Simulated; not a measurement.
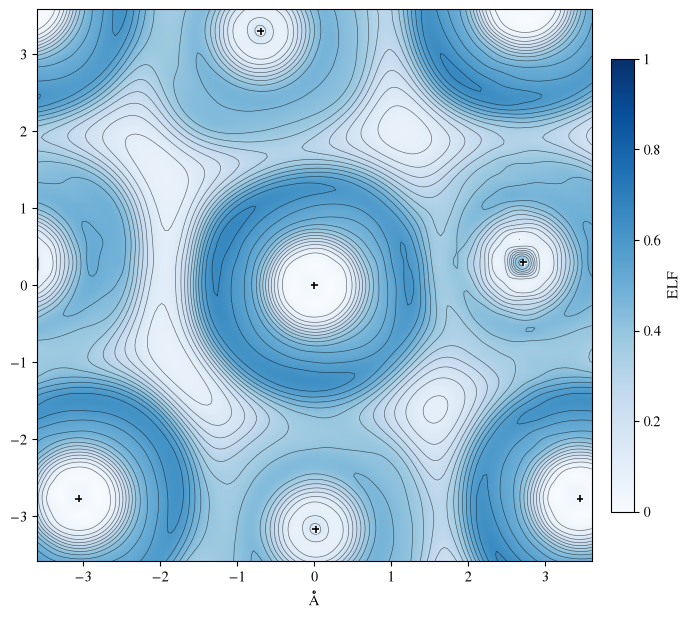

The ELF on a plane through atoms (crosses mark nuclei in the plane).

These are results of DFT PBEsol, scalar-relativistic, plane waves, PAW, not measurements.

Candidates:
A. BiTe, a = 6.50 Å, b = 6.50 Å, c = 6.50 Å, α = 96.31°, β = 96.31°, γ = 96.31°. Space group P1; a structure from a database of computed crystals, not necessarily the ambient phase; changed on purpose from its base cell (all atoms moved at random (sigma 0.15 A a component)); not relaxed (largest force 1.9 eV/Å).
B. MgO2, a = 3.47 Å, b = 3.47 Å, c = 11.32 Å, α = 90.00°, β = 90.00°, γ = 120.00°. Space group R-3m; a structure from a database of computed crystals, not necessarily the ambient phase; changed on purpose from its base cell (strain +0.080 along x and y, +0.080 along z, atoms carried along); not relaxed (largest force 1.1 eV/Å); computed pressure about −21 GPa in this cell.

> Which system is this?

Candidate A: BiTe on the (100) plane of the conventional cell, which holds Bi and Te. Bi–Te (2.73 Å): the ELF is about 0.55 at the midpoint. Bi–Te (3.10 Å): the ELF peaks at about 0.60 in the valence shell of Te, 1.2 Å from its nucleus, and drops to about 0.35 between the two atoms.

Of two timed runs behind this (PBEsol single point; inputs of 3 to 8 atoms), the shorter took 5.9 s of wall time and the longer 3.3 min, on one thread of AMD EPYC 7R32 (Zen 2) or Intel Xeon Platinum 8488C (Sapphire Rapids). The hosts were shared with other jobs. The program was a development build.
